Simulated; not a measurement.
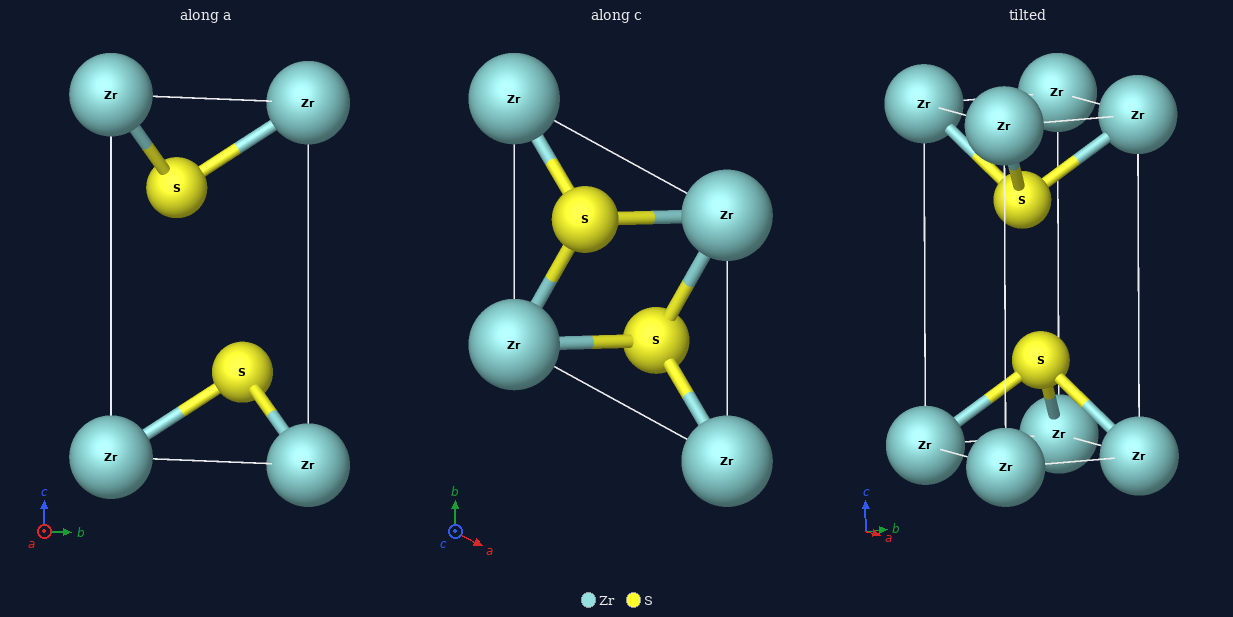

We look at a ball-and-stick model of the crystal along the a axis, along the c axis and slightly off an axis. Thin lines show the conventional unit cell, with boundary atoms drawn in all their periodic places.

The cell is given by a = 3.583 Å, b = 3.631 Å, c = 5.851 Å, α = 91.73°, β = 90.64°, γ = 118.70°.

Count the atoms and give the formula.

Answer. ZrS2. The cell holds 1 Zr, 2 S, counting shared atoms by their share.

Space group?

Answer. P-1 (No. 2), with Zr on 1a and S on 2i.

How many neighbours does S have, and of what kind?

Answer. Each S has three Zr in a trigonal pyramidal arrangement at about 2.5 to 2.6 Å.

Does the bonding give isolated units, chains, sheets or a framework?

Answer. The contacts within bonding distance build ZrS2 layers parallel to (001).

Starting structure: a structure as deposited in the Crystallography Open Database. The cell was then strained or its atoms displaced on purpose. The program was used for an electronic-structure calculation on it.

Time and hardware: the run behind this (3 atoms in its input) took 15 s of wall time on one thread of Arm Neoverse V1, with a peak memory of 0.53 GiB. The host was shared with other jobs. The program was a development build.
